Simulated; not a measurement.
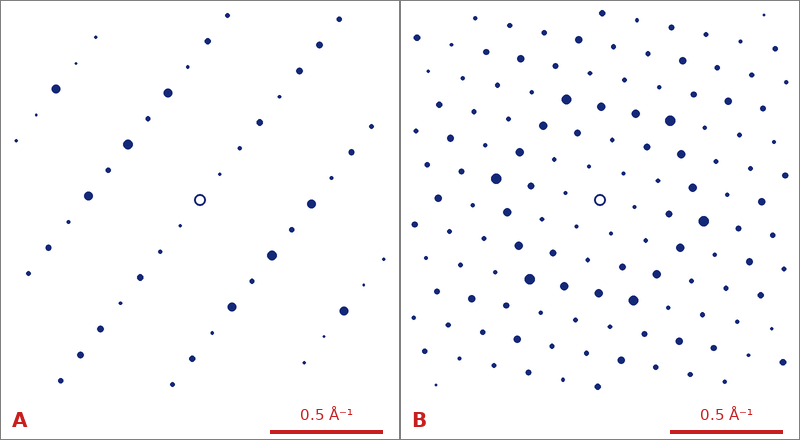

Kinematic electron diffraction patterns (300 kV, B = 0.5 Å², same scale, each along a low-index zone) of two structures of composition Si3Mo5, each relaxed at zero pressure with DFT r2SCAN, scalar-relativistic, plane waves, PAW.

The structures (standard cells):
1. I4/mcm (No. 140), a = 9.642 Å, c = 4.894 Å, 32 atoms; started from a database entry (measured or computed)
2. P6_3/mcm (No. 193), a = 7.269 Å, c = 5.035 Å (hexagonal axes), 16 atoms; started from a database entry (measured or computed)

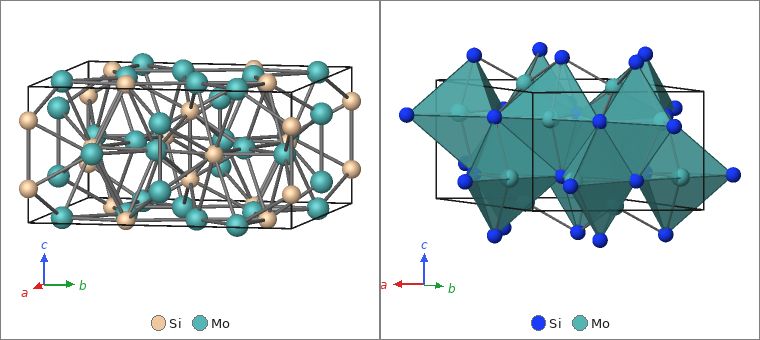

Drawings of the structures 1 to 2, from left to right (each may span several cells).

Q: Which pattern belongs to which structure, and along which zone?

A: A is structure 1 along [110] or an equivalent direction: rectangular net of 1 -1 0 (weak) at d = 6.82 Å and 0 0 2 at d = 2.45 Å, 90.0° apart. B is structure 2 along [001]: hexagonal net of 1 -1 0 (weak) at d = 6.29 Å and 1 0 0 (weak) at d = 6.29 Å, 60.0° apart.

Q: Rank the structures by their computed energy.

A: Structure 1 (I4/mcm, 14.22 Å³ an atom) is the lowest of these; structure 2 (P6_3/mcm, 14.40 Å³ an atom) lies about 100 meV an atom higher. These are static energies at 0 K; other structures, not shown, may lie lower still.

Cost: of two timed runs behind this (r2SCAN cell relaxation; inputs of 16 atoms), the shorter took 5.5 min of wall time and the longer 6.7 min, on one thread of Intel Xeon Platinum 8488C (Sapphire Rapids). Launch command: `dft run input.yaml --threads 1 --pin off --max-ram 3072MiB --backend cpu --events-out ev --progress --plain --runs-dir out`. The hosts were shared, and the program was a development build.
